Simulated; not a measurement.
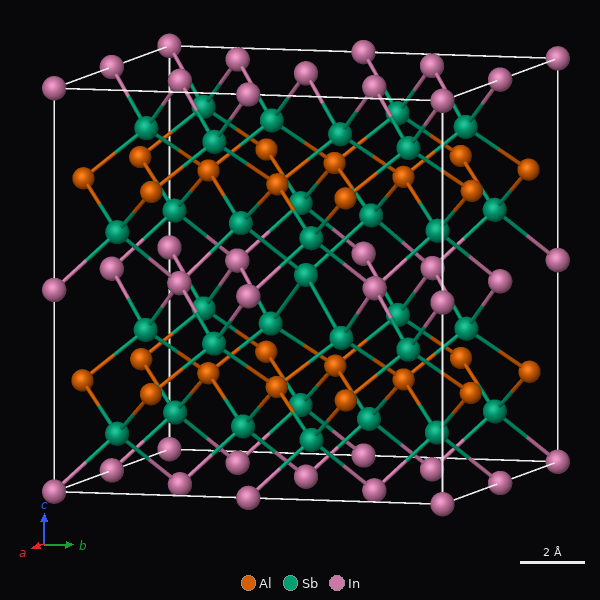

Ball-and-stick model, viewed slightly off an axis. Lines trace the edges of the supercell. The host is AlInSb$_{2}$, in a cell of 64 sites, and the cell carries a charge of +2.

**Name the defect and give its surroundings.**

Antimony on an indium site (an antisite). It is bonded to four Sb in a tetrahedral arrangement at about 2.9 Å.

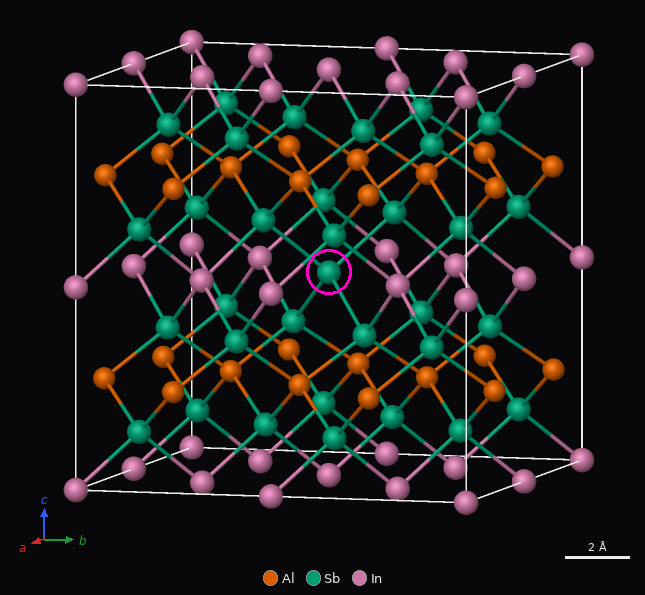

The same cell with a ring at the defect's site.

The atoms were relaxed in the host's cell with DFT PBE, scalar-relativistic, plane waves, PAW.

Cost: the PBE relaxation behind this (64 atoms in its input) took 2.8 min on 4 threads of Intel Xeon at 2.5 GHz (Skylake/Cascade Lake), with a peak memory of 2.9 GiB. The machine was shared with other jobs. The program was a development build.
